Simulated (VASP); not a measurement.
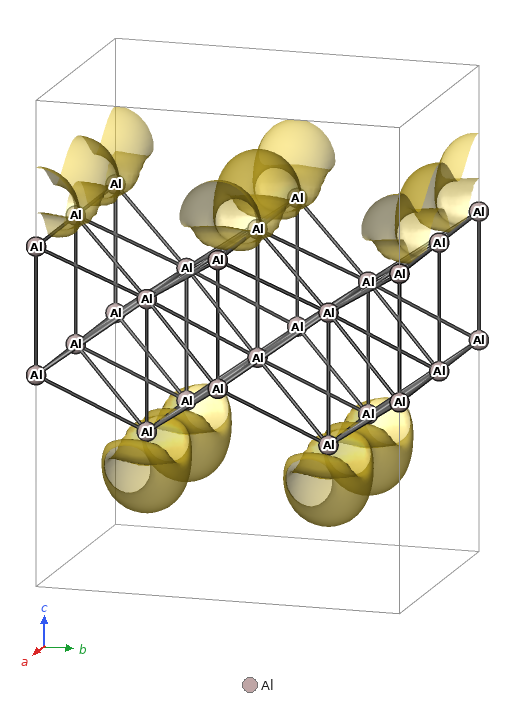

Figure. Al (slab). Isosurface of the ELF at 0.75 (yellow), seen slightly off an axis. Only the valence region is drawn (cores and ρ < 0.01 e/Å³ removed). Sticks mark near contacts.

The calculation used Kohn-Sham DFT of a periodic cell, PBE, VASP PAW PBE potentials, recommended (VASP 6.6.1).

Core electrons are frozen (PAW), and the valence fields are smoothed inside the atomic spheres.

Describe the localisation domains.

The surface consists of channels that run through the cell in one direction, counted in one cell of 16 atoms. Counts are for one cell; the picture repeats the cell along the surface. There are no localised bonds or lone pairs at this value.

Values along some short contacts:
Al–Al (2.81 Å): the ELF peaks at about 0.70 between the atoms. Al–Al (2.86 Å): the ELF peaks at about 0.70 between the atoms.

Cost: the PBE single point behind this (16 atoms in its input) took 11 min on one MPI rank of Intel Xeon Platinum 8259CL (Skylake/Cascade Lake). Launch command: `mpirun -np 1 vasp_std > vasp.out`. The host was shared with other jobs, which can slow a run.
